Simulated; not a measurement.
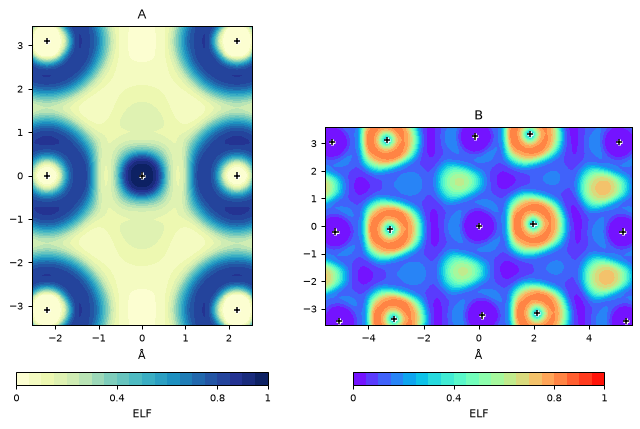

The electron localisation function of 2 systems, each on a plane through atoms (crosses mark nuclei in the plane).

These are results of an electronic-structure code, DFT PBE, scalar-relativistic, plane waves, PAW, not measurements.

System 1: CoPS3, the (101) plane of the conventional cell. Space group Pm-3m; started from the cubic perovskite_221 prototype, which need not be the ambient phase; spin-polarised.

```cif
data_structure
_symmetry_space_group_name_H-M 'P 1'
_symmetry_Int_Tables_number 1
_cell_length_a 4.3775
_cell_length_b 4.3775
_cell_length_c 4.3775
_cell_angle_alpha 90.000
_cell_angle_beta 90.000
_cell_angle_gamma 90.000
_cell_volume 83.89
loop_
_atom_site_label
_atom_site_type_symbol
_atom_site_fract_x
_atom_site_fract_y
_atom_site_fract_z
_atom_site_occupancy
Co1 Co 0.50000 0.50000 0.50000 1
P1 P 0.00000 0.00000 0.00000 1
S1 S 0.00000 0.50000 0.50000 1
S2 S 0.50000 0.00000 0.50000 1
S3 S 0.50000 0.50000 0.00000 1
```

System 2: ZnO, the (11̄0) plane of the conventional cell. Space group Cm; not relaxed (largest force 0.4 eV/Å); computed pressure about 4 GPa in this cell.

```yaml
crystal:
  lattice:
    - [0.00000, -5.62812, 0.00000]
    - [3.24940, 0.00000, 0.00000]
    - [0.00000, 0.46882, 10.40760]
  atoms:
    - { symbol: Zn, position: [0.24201, 0.50000, 0.90450] }
    - { symbol: Zn, position: [0.74201, 0.00000, 0.90450] }
    - { symbol: Zn, position: [0.20036, 0.50000, 0.40450] }
    - { symbol: Zn, position: [0.70036, 0.00000, 0.40450] }
    - { symbol: Zn, position: [0.34620, 0.00000, 0.15450] }
    - { symbol: Zn, position: [0.84620, 0.50000, 0.15450] }
    - { symbol: Zn, position: [0.38785, 0.00000, 0.65450] }
    - { symbol: Zn, position: [0.88785, 0.50000, 0.65450] }
    - { symbol: O, position: [0.17463, 0.50000, 0.09555] }
    - { symbol: O, position: [0.67463, 0.00000, 0.09555] }
    - { symbol: O, position: [0.21628, 0.50000, 0.59555] }
    - { symbol: O, position: [0.71628, 0.00000, 0.59555] }
    - { symbol: O, position: [0.36212, 0.00000, 0.34555] }
    - { symbol: O, position: [0.86212, 0.50000, 0.34555] }
    - { symbol: O, position: [0.40377, 0.00000, 0.84555] }
    - { symbol: O, position: [0.90377, 0.50000, 0.84555] }
```

Question: Match each panel to its system.

Answer: Panel A is system 1, CoPS3: the plane holds Co, P and S. Co–S (2.19 Å): the ELF peaks at about 0.85 in the valence shell of S, 0.8 Å from its nucleus, and is about 0.45 at the midpoint. Panel B is system 2, ZnO: the plane holds Zn and O. Zn–O (1.99 Å): the ELF peaks at about 0.85 in the valence shell of O, 0.6 Å from its nucleus, and is about 0.25 at the midpoint; no shared electron pair shows on this line.

Wall times: PBE single point (8 atoms), 15 s on 2 threads of Arm Neoverse V2; PBE cell relaxation (5 atoms), 66 s on one thread of Arm Neoverse V1. Launch command of the longer: `dft run input.yaml --threads 1 --pin off --max-ram 2560MiB --backend cpu --events-out ev --progress --plain --runs-dir out`. Each time covers all that its run computed. The hosts were shared with other jobs. The program was a development build.
